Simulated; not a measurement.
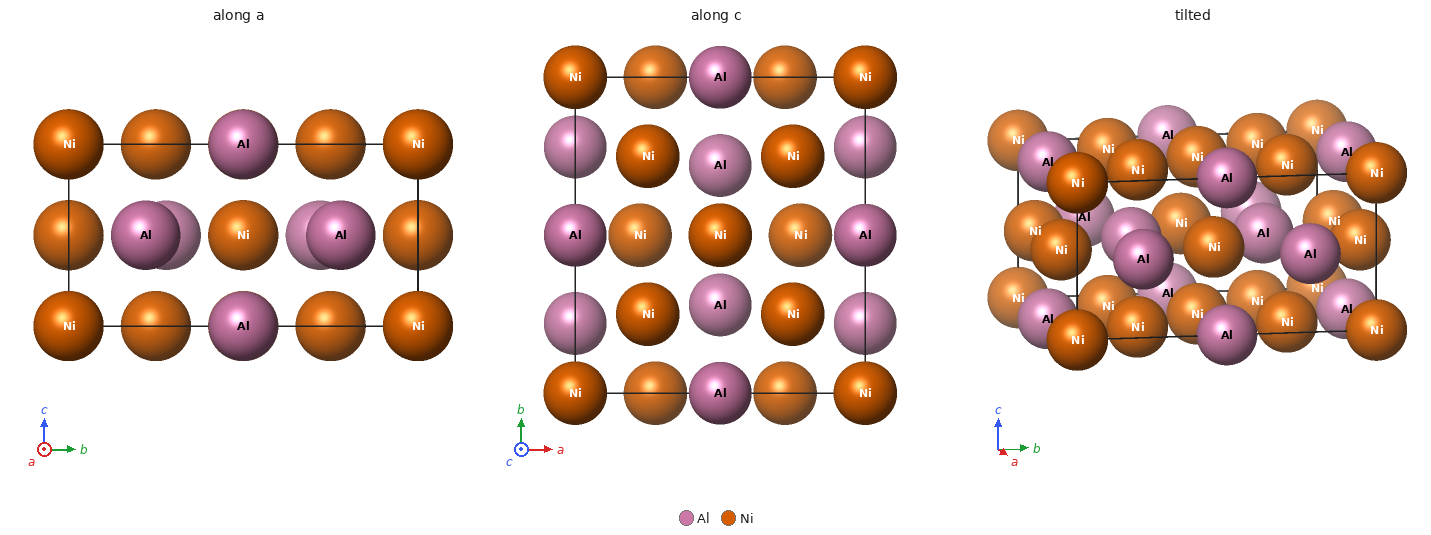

An orthographic spheres-only view of the structure, along the a axis, along the c axis and slightly off an axis. One conventional unit cell is framed, with atoms on its boundary repeated.

Lattice: a = 6.58 Å, b = 7.17 Å, c = 3.73 Å, α = 90.00°, β = 90.00°, γ = 90.00°.

What composition does the cell have?

Answer. Al$_{3}$Ni$_{5}$. The cell holds 6 Al, 10 Ni, counting shared atoms by their share.

Give the crystal system and centring.

Answer. Base-centred orthorhombic.

Space group?

Answer. Cmmm (No. 65), with Al on 2b, Al on 4j, Ni on 2a, Ni on 4e and Ni on 4h.

Provenance: a structure listed in the Materials Project. The cell was then strained or its atoms displaced on purpose. It went into a calculation with the program.

At this level of theory the run's own cell isn't at rest (compressed, at 6 GPa), so its distances can differ from those at equilibrium, the more so the softer the solid.

The r2SCAN single point behind this (8 atoms in its input) needed 55 s of wall time on 2 threads of Intel Xeon Platinum 8259CL (Skylake/Cascade Lake), with a peak memory of 0.97 GiB. The host was shared with other jobs. The program was a development build.
